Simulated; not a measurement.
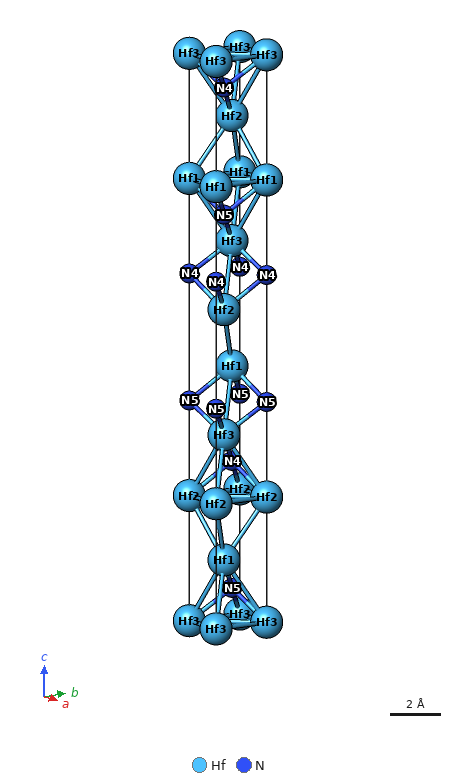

Fig. 1: The input geometry of the first run (ball-and-stick view of the cell 3 times as large as that of the calculation, set on its symmetry axes, seen slightly off an axis; atoms are numbered from 1 in the order of the input). Near neighbours in the crystal (not all of them lie inside the picture): Hf has 12 Hf at 3.12 to 3.21 Å and 3 N at 2.29 Å; Hf has 12 Hf at 3.20 to 3.21 Å and 6 N at 2.24 Å; N has 6 Hf at 2.24 to 2.29 Å.

# Hf3N2: a changed input and its effect

System: Hf3N2 (5 atoms in the cell).
Method of the first run: DFT PBE, scalar-relativistic, plane waves, PAW, no spin polarisation.

The structure derives from a Materials Project entry. Text and figures count atoms from 1; the logs count them from 0 in places.

Input, the first run:
```yaml
crystal:
  lattice:
    - [1.5994260774, 0.9234290764, 7.7548432223]
    - [-1.5994260774, 0.9234290764, 7.7548432223]
    - [0.0, -1.8468581527, 7.7548432223]
  atoms:
    - { symbol: Hf, position: [0.77941866, 0.77941866, 0.77941866] }
    - { symbol: Hf, position: [0.22058134, 0.22058134, 0.22058134] }
    - { symbol: Hf, position: [0.0, 0.0, 0.0] }
    - { symbol: "N", position: [0.61191553, 0.61191553, 0.61191553] }
    - { symbol: "N", position: [0.38808447, 0.38808447, 0.38808447] }
basis:
  ecutwfc: 420
kpoints:
  mp_grid: { grid: [6, 6, 6] }
hamiltonian:
  xc: pbe
scf:
  occupations: { method: gaussian, width: 0.1 }
output:
  forces: true
  stress: true
  eigenvalues: true
```

Command:
```bash
dft run input.yaml --threads 1 --pin off --max-ram 2560MiB --backend cpu --events-out ev --progress --plain --runs-dir out
```

Hardware: 1 thread of Intel Xeon (Granite Rapids), 32 GiB of memory available, shared host.

Output, shortened to warnings, some set-up lines, iterations and results (the first run):
```
Basis set: ecut = 420 eV, 1351 PW (Γ), FFT grids on a1−a3, a2−a3, a3, exchange–correlation on 48×48×108 points (8 copies of the dense FFT grid, shifted against one another)
Symmetry: 12 space group operations
k-points: 32 of 216
Initial density: superposition of atomic densities (neutral atoms: chi_scale 0, normalization atom), corrected by the library's trained network
[...]
SCF iter   1: F=—  HF=-47939.165294 eV  |F-HF|=—  |Δ(HF+E_count)|=         —  Δρ=8.32e-3  dr2=2.80e-1  ethr=1.77e-3  ⟨swp⟩=4.7  Hψ=4999  notcnv=0  defer=4
SCF iter   2: F=—  HF=-47939.145992 eV  |F-HF|=—  |Δ(HF+E_count)|=   1.93e-2  Δρ=4.85e-3  dr2=1.20e-1  ethr=3.18e-4  ⟨swp⟩=1.1  Hψ=1954  notcnv=0  defer=16
SCF iter   3: F=—  HF=-47939.135631 eV  |F-HF|=—  |Δ(HF+E_count)|=   1.04e-2  Δρ=2.27e-3  dr2=9.47e-3  ethr=1.37e-4  ⟨swp⟩=2.1  Hψ=2478  notcnv=0  defer=16
SCF iter   4: F=—  HF=-47939.131385 eV  |F-HF|=—  |Δ(HF+E_count)|=   4.25e-3  Δρ=9.64e-4  dr2=9.94e-4  ethr=1.08e-5  ⟨swp⟩=2.0  Hψ=2649  notcnv=0  defer=16
SCF iter   5: F=—  HF=-47939.131219 eV  |F-HF|=—  |Δ(HF+E_count)|=   1.66e-4  Δρ=4.60e-4  dr2=3.26e-4  ethr=1.13e-6  ⟨swp⟩=2.1  Hψ=2869  notcnv=0  defer=16
SCF iter   6: F=—  HF=-47939.131113 eV  |F-HF|=—  |Δ(HF+E_count)|=   1.06e-4  Δρ=1.42e-4  dr2=2.37e-5  ethr=3.70e-7  ⟨swp⟩=2.1  Hψ=2890  notcnv=0  defer=16
SCF iter   7: F=—  HF=-47939.131144 eV  |F-HF|=—  |Δ(HF+E_count)|=   3.14e-5  Δρ=6.62e-5  dr2=3.58e-6  ethr=2.69e-8  ⟨swp⟩=2.3  Hψ=3159  notcnv=0  defer=111
SCF iter   8: F=—  HF=-47939.131143 eV  |F-HF|=—  |Δ(HF+E_count)|=   1.50e-6  Δρ=6.69e-5  dr2=2.45e-6  ethr=4.07e-9  ⟨swp⟩=2.5  Hψ=3093  notcnv=0  defer=111
SCF iter   9: F=—  HF=-47939.131142 eV  |F-HF|=—  |Δ(HF+E_count)|=   6.91e-7  Δρ=1.29e-5  dr2=1.47e-7  ethr=2.79e-9  ⟨swp⟩=2.1  Hψ=2980  notcnv=0  defer=111
SCF iter  10: F=-47939.131142 eV  HF=-47939.131142 eV  |F-HF|=2.01e-8  |Δ(HF+E_count)|=   4.73e-8  Δρ=4.67e-6  dr2=1.93e-8  ethr=1.14e-10  ⟨swp⟩=11.1  Hψ=8569  notcnv=0
SCF 1 converged in 10 iterations: F = -47939.131142 eV  dr2 = 1.93e-8
SCF converged after 10 iterations
Free energy (F): -47939.131142 eV
Harris-Foulkes:  -47939.131142 eV  (|F-HF|=2.01e-8)
Internal energy: -47939.122538 eV  (E = F + TS)
E sigma→0 (E₀):  -47939.126840 eV
Entropy (-TS):   -0.008604 eV (-1.721 meV/atom)
Fermi energy:    22.022680 eV
--- Per-component energies (eV) ---
  E_band       = 378.520586
  E_kinetic    = 1536.373025
  E_local      = -14647.664207  (includes V_loc(G=0)·N_el)
  E_nonlocal   = -3640.911278
  E_hartree    = 6928.485164
  E_xc         = -1023.543020
  E_vxc        = -955.997383  (∫ρ·V_xc dr)
  E_paw        = -21037.733081  (= ΣΔE_a)
  E_vpaw       = 4229.748008  (= ΣTr[D̂ρ^β])
  E_aug_tail   = 0.000188  (compensation charges beyond the density's cutoff)
  E_ewald      = -16054.129329
  E_smearing   = -0.008604  (= −TS)
  E_closure    = 0.000000  (closes the sum)
  Σ components = -47939.131142   (vs F -47939.131142, Δ=0.00e0)
--- Forces (eV/Å), atoms counted from 1 ---
  atom   1  Hf    -0.00000000    -0.00000000    -0.00659155
  atom   2  Hf     0.00000000     0.00000000     0.00659155
  atom   3  Hf     0.00000000     0.00000000    -0.00000000
  atom   4  N      0.00000000    -0.00000000    -0.20786036
  atom   5  N      0.00000000     0.00000000     0.20786036
  max |Σ_I F_I| component: 2.78e-17 eV/Å
--- Stress (GPa, compression-positive) ---
        5.040663       0.000000      -0.000000
        0.000000       5.040663      -0.000000
       -0.000000      -0.000000       4.354577
  P = ⅓ Tr σ = 4.8120 GPa (48.120 kbar)
```

The input of the second run differs as follows (lines with − go, lines with + come):
```diff
-  mp_grid: { grid: [6, 6, 6] }
+  mp_grid: { grid: [12, 12, 12] }
+  populations: true
```

What does this change do to the results?

The free energy of the second run is 1.5 meV per atom higher, which measures how much it depends on this numerical setting. The pressure goes from 4.81 to 4.98 GPa. The largest force goes from 0.208 to 0.182 eV/Å. The number of SCF iterations is the same. The irreducible k-points go from 32 to 189. On the same kind of shared host the second run took about 6.4 times as long.

Output, shortened to warnings, some set-up lines, iterations and results (the second run):
```
Basis set: ecut = 420 eV, 1351 PW (Γ), FFT grids on a1−a3, a2−a3, a3, exchange–correlation on 48×48×108 points (8 copies of the dense FFT grid, shifted against one another)
Symmetry: 12 space group operations
k-points: 189 of 1728
Initial density: superposition of atomic densities (neutral atoms: chi_scale 0, normalization atom), corrected by the library's trained network
[...]
SCF iter   1: F=—  HF=-47939.164675 eV  |F-HF|=—  |Δ(HF+E_count)|=         —  Δρ=9.06e-3  dr2=3.24e-1  ethr=1.77e-3  ⟨swp⟩=4.6  Hψ=29135  notcnv=0  defer=55
SCF iter   2: F=—  HF=-47939.141652 eV  |F-HF|=—  |Δ(HF+E_count)|=   2.30e-2  Δρ=5.30e-3  dr2=1.44e-1  ethr=3.69e-4  ⟨swp⟩=1.0  Hψ=11537  notcnv=0  defer=119
SCF iter   3: F=—  HF=-47939.128781 eV  |F-HF|=—  |Δ(HF+E_count)|=   1.29e-2  Δρ=2.50e-3  dr2=1.14e-2  ethr=1.63e-4  ⟨swp⟩=2.7  Hψ=15578  notcnv=0  defer=119
SCF iter   4: F=—  HF=-47939.123874 eV  |F-HF|=—  |Δ(HF+E_count)|=   4.91e-3  Δρ=1.06e-3  dr2=1.17e-3  ethr=1.29e-5  ⟨swp⟩=2.3  Hψ=16520  notcnv=0  defer=119
SCF iter   5: F=—  HF=-47939.123666 eV  |F-HF|=—  |Δ(HF+E_count)|=   2.07e-4  Δρ=4.89e-4  dr2=3.88e-4  ethr=1.33e-6  ⟨swp⟩=2.0  Hψ=15073  notcnv=0  defer=119
SCF iter   6: F=—  HF=-47939.123533 eV  |F-HF|=—  |Δ(HF+E_count)|=   1.33e-4  Δρ=1.20e-4  dr2=1.75e-5  ethr=4.41e-7  ⟨swp⟩=2.0  Hψ=15144  notcnv=0  defer=119
SCF iter   7: F=—  HF=-47939.123560 eV  |F-HF|=—  |Δ(HF+E_count)|=   2.71e-5  Δρ=9.86e-5  dr2=7.97e-6  ethr=1.99e-8  ⟨swp⟩=2.1  Hψ=18523  notcnv=0  defer=652
SCF iter   8: F=—  HF=-47939.123557 eV  |F-HF|=—  |Δ(HF+E_count)|=   3.06e-6  Δρ=5.71e-5  dr2=1.82e-6  ethr=9.05e-9  ⟨swp⟩=2.0  Hψ=17495  notcnv=0  defer=652
SCF iter   9: F=—  HF=-47939.123556 eV  |F-HF|=—  |Δ(HF+E_count)|=   1.00e-6  Δρ=1.23e-5  dr2=1.80e-7  ethr=2.06e-9  ⟨swp⟩=2.0  Hψ=17491  notcnv=0  defer=652
SCF iter  10: F=-47939.123556 eV  HF=-47939.123556 eV  |F-HF|=2.17e-8  |Δ(HF+E_count)|=   2.38e-8  Δρ=4.89e-6  dr2=2.21e-8  ethr=1.14e-10  ⟨swp⟩=10.5  Hψ=47425  notcnv=0
SCF 1 converged in 10 iterations: F = -47939.123556 eV  dr2 = 2.21e-8
SCF converged after 10 iterations
Free energy (F): -47939.123556 eV
Harris-Foulkes:  -47939.123556 eV  (|F-HF|=2.17e-8)
Internal energy: -47939.117039 eV  (E = F + TS)
E sigma→0 (E₀):  -47939.120298 eV
Entropy (-TS):   -0.006517 eV (-1.303 meV/atom)
Fermi energy:    21.994300 eV
--- Per-component energies (eV) ---
  E_band       = 378.272821
  E_kinetic    = 1536.385112
  E_local      = -14647.406465  (includes V_loc(G=0)·N_el)
  E_nonlocal   = -3640.898436
  E_hartree    = 6928.238668
  E_xc         = -1023.545704
  E_vxc        = -955.995888  (∫ρ·V_xc dr)
  E_paw        = -21037.761074  (= ΣΔE_a)
  E_vpaw       = 4229.708230  (= ΣTr[D̂ρ^β])
  E_aug_tail   = 0.000188  (compensation charges beyond the density's cutoff)
  E_ewald      = -16054.129329
  E_smearing   = -0.006517  (= −TS)
  E_closure    = -0.000000  (closes the sum)
  Σ components = -47939.123556   (vs F -47939.123556, Δ=0.00e0)
--- Forces (eV/Å), atoms counted from 1 ---
  atom   1  Hf     0.00000000     0.00000000     0.02643279
  atom   2  Hf     0.00000000    -0.00000000    -0.02643279
  atom   3  Hf     0.00000000     0.00000000     0.00000000
  atom   4  N     -0.00000000    -0.00000000    -0.18233736
  atom   5  N     -0.00000000     0.00000000     0.18233736
  max |Σ_I F_I| component: 8.38e-18 eV/Å
--- Stress (GPa, compression-positive) ---
        5.203555       0.000000      -0.000000
        0.000000       5.203555      -0.000000
       -0.000000      -0.000000       4.537702
  P = ⅓ Tr σ = 4.9816 GPa (49.816 kbar)
--- Löwdin populations: 5 sites ---
  site symbol       q [e]
     0     Hf     25.5918
     1     Hf     25.5918
     2     Hf     25.2589
     3      N      5.6654
     4      N      5.6654
  spilling = 0.002576 (of n_electrons = 88.000000)
```

The two runs side by side:

```csv
quantity,the first run,the second run
outcome,converged,converged
free energy per atom (eV),−9587.8262,−9587.8247
"energy per atom, smearing taken to zero (eV)",−9587.8254,−9587.8241
gap on the mesh (eV),0.00,0.00
pressure (GPa),4.81,4.98
largest force (eV/Å),0.208,0.182
SCF iterations,10,10
irreducible k-points,32,189
plane waves at Γ,1351,1351
wall time (shared host),3.5 s,22 s
```

For both runs: Spin–orbit coupling is left out, which matters for Hf.
